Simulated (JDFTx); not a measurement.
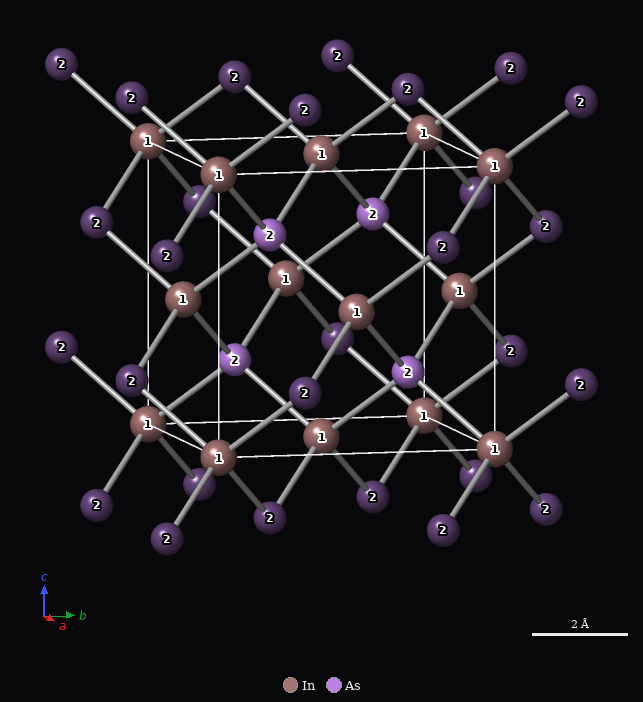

The structure as given in the input (ball-and-stick view of the cell 4 times as large as that of the calculation, set on its symmetry axes, seen slightly off an axis; neighbours outside the cell are drawn fainter; atoms are numbered from 1 in the order of the input). Near neighbours in the crystal (not all of them lie inside the picture): In has 4 As at 2.61 Å; As has 4 In at 2.61 Å.

# Geometry relaxation of InAs (part 1 of 2)

InAs (F-43m, 2 atoms in the cell), computed with Kohn-Sham DFT of a periodic cell, PBE with D2, PseudoDojo-SR-PBE-0.5-standard, no spin polarisation (JDFTx 1.7.0 (patched build)).

The structure derives from an entry of the Crystallography Open Database.

### Input file
```
lattice Face-Centered Cubic 11.4063868882
coords-type Lattice
ion In     0.0000000000     0.0000000000     0.0000000000 1
ion As     0.7500000000     0.7500000000     0.7500000000 1

ion-species pseudo/In.upf
ion-species pseudo/As.upf
elec-cutoff 42 336
elec-ex-corr gga-PBE
van-der-waals
kpoint-folding 8 8 8
elec-smearing Fermi 0.0018374661
elec-n-bands 21
electronic-SCF nIterations 100 energyDiffThreshold 1e-09
electronic-minimize nIterations 30 energyDiffThreshold 1e-7
forces-output-coords Cartesian
lattice-minimize nIterations 40 energyDiffThreshold 1e-6

dump-name run.$VAR
dump End Ecomponents EigStats BandEigs Kpoints Forces Stress
```

Launch command:
```bash
jdftx -c 1 -i InAs.in -o InAs.out
```

### The program's output
```
*************** JDFTx 1.7.0 (patched build) ***************

Input parsed successfully to the following command list (including defaults):
[... the input with its defaults ...]

---------- Setting up symmetries ----------

Found 48 point-group symmetries of the bravais lattice
Found 24 space-group symmetries with basis
Applied RMS atom displacement 0 bohrs to make symmetries exact.

---------- Initializing the Grid ----------
R =
[            0      5.70319      5.70319  ]
[      5.70319            0      5.70319  ]
[      5.70319      5.70319            0  ]
unit cell volume = 371.009
G =
[  -0.550848   0.550848   0.550848  ]
[   0.550848  -0.550848   0.550848  ]
[   0.550848   0.550848  -0.550848  ]
Minimum fftbox size, Smin = [  68  68  68  ]
Chosen fftbox size, S = [  70  70  70  ]

---------- Initializing tighter grid for wavefunction operations ----------
R =
[            0      5.70319      5.70319  ]
[      5.70319            0      5.70319  ]
[      5.70319      5.70319            0  ]
unit cell volume = 371.009
G =
[  -0.550848   0.550848   0.550848  ]
[   0.550848  -0.550848   0.550848  ]
[   0.550848   0.550848  -0.550848  ]
Minimum fftbox size, Smin = [  48  48  48  ]
Chosen fftbox size, S = [  48  48  48  ]

---------- Exchange Correlation functional ----------
Initalized PBE GGA exchange.
Initalized PBE GGA correlation.

---------- Setting up pseudopotentials ----------
Width of ionic core gaussian charges (only for fluid interactions / plotting) set to 0

Reading pseudopotential file 'pseudo/In.upf':
  'In' pseudopotential, 'PBE' functional
  Generated using ONCVPSP code by D. R. Hamann
  13 valence electrons, 3 orbitals, 6 projectors, 1001 radial grid points, with lMax = 2
    4D    l: 2   occupation: 10.0   eigenvalue: -0.684392
    5S    l: 0   occupation:  2.0   eigenvalue: -0.301765
    5P    l: 1   occupation:  1.0   eigenvalue: -0.092561
  Core radius for overlap checks: 2.17 bohrs.

Reading pseudopotential file 'pseudo/As.upf':
  'As' pseudopotential, 'PBE' functional
  Generated using ONCVPSP code by D. R. Hamann
  15 valence electrons, 3 orbitals, 6 projectors, 1001 radial grid points, with lMax = 2
    3D    l: 2   occupation: 10.0   eigenvalue: -1.493697
    4S    l: 0   occupation:  2.0   eigenvalue: -0.532653
    4P    l: 1   occupation:  3.0   eigenvalue: -0.190913
  Core radius for overlap checks: 1.74 bohrs.

Initialized 2 species with 2 total atoms.

Folded 1 k-points by 8x8x8 to 512 k-points.

---------- Setting up k-points, bands, fillings ----------
Adding inversion symmetry to k-mesh for non-inversion-symmetric unit cell.
Reduced to 29 k-points under symmetry.
Computing the number of bands and number of electrons
Calculating initial fillings.
nElectrons:  28.000000   nBands: 21   nStates: 29

----- Setting up reduced wavefunction bases (one per k-point) -----
average nbasis = 4822.705 , ideal nbasis = 4823.388

Initializing DFT-D2 calculator:
	In:  C6:  647.33 Eh-a0^6  R0: 3.160 a0
	As:  C6:  283.94 Eh-a0^6  R0: 3.326 a0

---------- Setting up ewald sum ----------
Optimum gaussian width for ewald sums = 2.590292 bohr.
Real space sum over 1331 unit cells with max indices [  5  5  5  ]
Reciprocal space sum over 2197 terms with max indices [  6  6  6  ]

---------- Allocating electronic variables ----------
Initializing wave functions:  linear combination of atomic orbitals
Note: number of bands (21) exceeds available atomic orbitals (18)
In pseudo-atom occupations:   s ( 2 )  p ( 1 )  d ( 10 )
As pseudo-atom occupations:   s ( 2 )  p ( 3 )  d ( 10 )
	FillingsUpdate:  mu: +0.323803046  nElectrons: 28.000000
LCAOMinimize: Iter:   0  F: -152.6048478032680578  |grad|_K:  1.738e-03  alpha:  1.000e+00
	FillingsUpdate:  mu: +0.304948909  nElectrons: 28.000000
LCAOMinimize: Iter:   1  F: -152.6147259503066493  |grad|_K:  3.645e-05  alpha:  4.980e-01  linmin: -1.376e-01  cgtest:  4.802e-01
LCAOMinimize: Encountered beta<0, resetting CG.
	FillingsUpdate:  mu: +0.304843039  nElectrons: 28.000000
LCAOMinimize: Iter:   2  F: -152.6147325795960228  |grad|_K:  1.029e-05  alpha:  7.796e-01  linmin: -8.581e-04  cgtest:  1.320e-02
	FillingsUpdate:  mu: +0.304960768  nElectrons: 28.000000
LCAOMinimize: Iter:   3  F: -152.6147329831657657  |grad|_K:  1.082e-06  alpha:  5.949e-01  linmin: -1.097e-04  cgtest: -3.490e-02
	FillingsUpdate:  mu: +0.304956015  nElectrons: 28.000000
LCAOMinimize: Iter:   4  F: -152.6147329902113938  |grad|_K:  4.957e-08  alpha:  9.412e-01  linmin:  6.636e-05  cgtest: -5.650e-03
LCAOMinimize: Converged (|Delta F|<1.000000e-06 for 2 iters).

--------- Lattice Minimization ---------

-------- Electronic minimization -----------
Will mix electronic density at each iteration.
	FillingsUpdate:  mu: +0.304956015  nElectrons: 28.000000
	FillingsUpdate:  mu: +0.298476515  nElectrons: 28.000000
SCF: Cycle:  0   F: -152.649173839170118   dF: -3.444e-02   |Residual|: 3.987e-02   |deigs|: 1.466e-01
	FillingsUpdate:  mu: +0.298931347  nElectrons: 28.000000
SCF: Cycle:  1   F: -152.649828394835168   dF: -6.546e-04   |Residual|: 2.248e-02   |deigs|: 7.219e-03
	FillingsUpdate:  mu: +0.300933543  nElectrons: 28.000000
SCF: Cycle:  2   F: -152.649935352191562   dF: -1.070e-04   |Residual|: 4.122e-03   |deigs|: 3.061e-03
	FillingsUpdate:  mu: +0.301708670  nElectrons: 28.000000
SCF: Cycle:  3   F: -152.649950839711863   dF: -1.549e-05   |Residual|: 1.679e-03   |deigs|: 1.572e-03
	FillingsUpdate:  mu: +0.302056942  nElectrons: 28.000000
SCF: Cycle:  4   F: -152.649954258790473   dF: -3.419e-06   |Residual|: 7.303e-04   |deigs|: 4.913e-04
	FillingsUpdate:  mu: +0.302034518  nElectrons: 28.000000
SCF: Cycle:  5   F: -152.649955288758804   dF: -1.030e-06   |Residual|: 2.311e-04   |deigs|: 1.086e-04
	FillingsUpdate:  mu: +0.302113037  nElectrons: 28.000000
SCF: Cycle:  6   F: -152.649956048859224   dF: -7.601e-07   |Residual|: 7.890e-05   |deigs|: 1.324e-04
	FillingsUpdate:  mu: +0.302117811  nElectrons: 28.000000
SCF: Cycle:  7   F: -152.649956393551349   dF: -3.447e-07   |Residual|: 2.100e-05   |deigs|: 6.727e-05
	FillingsUpdate:  mu: +0.302116354  nElectrons: 28.000000
SCF: Cycle:  8   F: -152.649956532866781   dF: -1.393e-07   |Residual|: 1.552e-05   |deigs|: 1.211e-04
	FillingsUpdate:  mu: +0.302115945  nElectrons: 28.000000
SCF: Cycle:  9   F: -152.649956607266034   dF: -7.440e-08   |Residual|: 1.448e-05   |deigs|: 6.887e-05
	FillingsUpdate:  mu: +0.302116305  nElectrons: 28.000000
SCF: Cycle: 10   F: -152.649956627715056   dF: -2.045e-08   |Residual|: 4.299e-06   |deigs|: 2.175e-05
	FillingsUpdate:  mu: +0.302116371  nElectrons: 28.000000
SCF: Cycle: 11   F: -152.649956640229590   dF: -1.251e-08   |Residual|: 5.546e-06   |deigs|: 2.724e-05
	FillingsUpdate:  mu: +0.302116335  nElectrons: 28.000000
SCF: Cycle: 12   F: -152.649956643485865   dF: -3.256e-09   |Residual|: 8.578e-06   |deigs|: 1.714e-05
	FillingsUpdate:  mu: +0.302116406  nElectrons: 28.000000
SCF: Cycle: 13   F: -152.649956645638724   dF: -2.153e-09   |Residual|: 7.148e-06   |deigs|: 3.243e-05
	FillingsUpdate:  mu: +0.302116546  nElectrons: 28.000000
SCF: Cycle: 14   F: -152.649956646124480   dF: -4.858e-10   |Residual|: 1.884e-06   |deigs|: 1.565e-05
	FillingsUpdate:  mu: +0.302116551  nElectrons: 28.000000
SCF: Cycle: 15   F: -152.649956646540289   dF: -4.158e-10   |Residual|: 1.699e-06   |deigs|: 1.083e-05
SCF: Converged (|Delta E|<1.000000e-09 for 2 iters).

Setting wave functions to eigenvectors of Hamiltonian
# Lattice vectors:
R =
[            0      5.70319      5.70319  ]
[      5.70319            0      5.70319  ]
[      5.70319      5.70319            0  ]
unit cell volume = 371.009

# Strain tensor in Cartesian coordinates:
[            0            0            0  ]
[            0            0            0  ]
[            0            0            0  ]

# Stress tensor in Cartesian coordinates [Eh/a0^3]:
[ -1.62237e-05            0            0  ]
[            0 -1.62237e-05            0  ]
[            0            0 -1.62237e-05  ]

# Ionic positions in lattice coordinates:
ion In   0.000000000000000   0.000000000000000   0.000000000000000 1
ion As   0.750000000000000   0.750000000000000   0.750000000000000 1

# Forces in Cartesian coordinates:
force In  -0.000000000000000  -0.000000000000000  -0.000000000000000 1
force As   0.000000000000000   0.000000000000000  -0.000000000000000 1

# Energy components:
   Eewald =      -92.8949152033454908
       EH =       52.2906487360660321
     Eloc =     -139.0921502047070248
      Enl =      -67.0828165166839341
     EvdW =       -0.0268260411956776
      Exc =      -43.8298939719532541
 Exc_core =       19.9118520378038610
       KE =      118.0741646812838184
-------------------------------------
     Etot =     -152.6499364827316754
       TS =        0.0000201638086199
-------------------------------------
        F =     -152.6499566465402893

LatticeMinimize: Iter:   0  F: -152.649956646540289  |grad|_K:  1.451e-03

#--- Lowdin population analysis ---
# oxidation-state In +0.261
# oxidation-state As -0.229

-------- Electronic minimization -----------
Will mix electronic density at each iteration.
	FillingsUpdate:  mu: +0.302116551  nElectrons: 28.000000
	FillingsUpdate:  mu: +0.301934811  nElectrons: 28.000000
SCF: Cycle:  0   F: -152.649958697728437   dF: -1.942e-07   |Residual|: 4.137e-05   |deigs|: 4.039e-06
	FillingsUpdate:  mu: +0.301936356  nElectrons: 28.000000
SCF: Cycle:  1   F: -152.649958705616513   dF: -7.888e-09   |Residual|: 1.968e-05   |deigs|: 1.045e-05
	FillingsUpdate:  mu: +0.301938512  nElectrons: 28.000000
SCF: Cycle:  2   F: -152.649958706660158   dF: -1.044e-09   |Residual|: 1.029e-05   |deigs|: 9.118e-06
	FillingsUpdate:  mu: +0.301938683  nElectrons: 28.000000
SCF: Cycle:  3   F: -152.649958706793939   dF: -1.338e-10   |Residual|: 4.321e-06   |deigs|: 2.918e-06
	FillingsUpdate:  mu: +0.301939673  nElectrons: 28.000000
SCF: Cycle:  4   F: -152.649958706884064   dF: -9.013e-11   |Residual|: 2.361e-06   |deigs|: 4.205e-06
SCF: Converged (|Delta E|<1.000000e-09 for 2 iters).

Setting wave functions to eigenvectors of Hamiltonian
LatticeMinimize: 	Wolfe criterion not satisfied: alpha: 1  (E-E0)/|gdotd0|: -0.978756  gdotd/gdotd0: 0.957495 (taking cubic step)

-------- Electronic minimization -----------
Will mix electronic density at each iteration.
	FillingsUpdate:  mu: +0.301939673  nElectrons: 28.000000
	FillingsUpdate:  mu: +0.301576399  nElectrons: 28.000000
SCF: Cycle:  0   F: -152.649962543692340   dF: -7.924e-07   |Residual|: 8.482e-05   |deigs|: 1.967e-06
	FillingsUpdate:  mu: +0.301579479  nElectrons: 28.000000
SCF: Cycle:  1   F: -152.649962558600464   dF: -1.491e-08   |Residual|: 3.533e-05   |deigs|: 2.135e-05
	FillingsUpdate:  mu: +0.301583782  nElectrons: 28.000000
SCF: Cycle:  2   F: -152.649962561865237   dF: -3.265e-09   |Residual|: 1.668e-05   |deigs|: 1.491e-05
	FillingsUpdate:  mu: +0.301584400  nElectrons: 28.000000
SCF: Cycle:  3   F: -152.649962562226989   dF: -3.618e-10   |Residual|: 9.461e-06   |deigs|: 1.525e-06
	FillingsUpdate:  mu: +0.301586199  nElectrons: 28.000000
SCF: Cycle:  4   F: -152.649962562364777   dF: -1.378e-10   |Residual|: 3.894e-06   |deigs|: 2.786e-06
SCF: Converged (|Delta E|<1.000000e-09 for 2 iters).

Setting wave functions to eigenvectors of Hamiltonian
# Lattice vectors:
R =
[            0      5.70519      5.70519  ]
[      5.70519            0      5.70519  ]
[      5.70519      5.70519            0  ]
unit cell volume = 371.398

# Strain tensor in Cartesian coordinates:
[  0.000349756            0            0  ]
[            0  0.000349756            0  ]
[            0            0  0.000349756  ]

# Stress tensor in Cartesian coordinates [Eh/a0^3]:
[ -1.41403e-05            0            0  ]
[            0 -1.41403e-05            0  ]
[            0            0 -1.41403e-05  ]

# Ionic positions in lattice coordinates:
ion In   0.000000000000000  -0.000000000000000   0.000000000000000 1
ion As   0.750000000000000   0.750000000000000   0.750000000000000 1

# Forces in Cartesian coordinates:
force In   0.000000000000000   0.000000000000000  -0.000000000000000 1
force As  -0.000000000000000   0.000000000000000   0.000000000000000 1

# Energy components:
   Eewald =      -92.8624359806286606
       EH =       52.3104322040444316
     Eloc =     -139.1438399511174282
      Enl =      -67.0835378687375936
     EvdW =       -0.0267746747694838
      Exc =      -43.8293880181605005
 Exc_core =       19.9118519756759511
       KE =      118.0737499180127230
-------------------------------------
     Etot =     -152.6499423956805686
       TS =        0.0000201666842080
```
